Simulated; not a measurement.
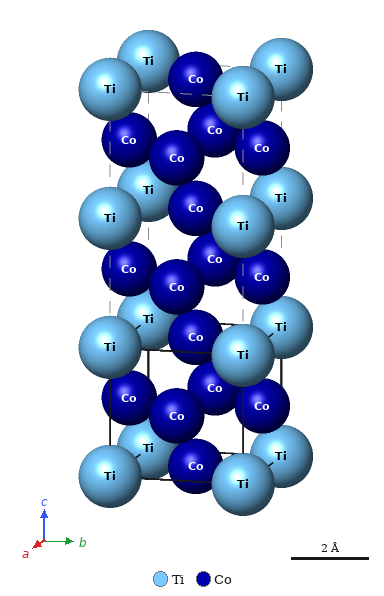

Drawn in the spheres-only manner and seen slightly off an axis. The drawing covers 1×1×3 cells, and the solid lines enclose one conventional unit cell. Cell: a = 3.634 Å, b = 3.634 Å, c = 3.465 Å, α = 90.00°, β = 90.00°, γ = 90.00°.

Describe the crystal.

Formula: TiCo3. The atoms follow space group P4/mmm (No. 123); the Bravais lattice is primitive tetragonal. Cell content: 1 Ti, 3 Co, that is 1 formula unit. The neighbours of Ti are twelve Co in a cuboctahedral arrangement at about 2.5 to 2.6 Å. About every Co there are eight Co and four Ti in a cuboctahedral arrangement (about 2.5 to 2.6 Å to Co, 2.5 to 2.6 Å to Ti). Some metal-metal contacts may not be counted.

The model was built from a structure based on an entry of the Crystallography Open Database. Later steps of the study changed the cell or its atoms. It was set up as input for a calculation with the program.

Run time: the PBEsol cell relaxation behind this (4 atoms in its input) was stopped at its time limit after 3.8 min of wall time on one thread of Intel Xeon 6975P-C (Granite Rapids), with a peak memory of 1 GiB. The host was shared, so the time is rough. The program was a development build.
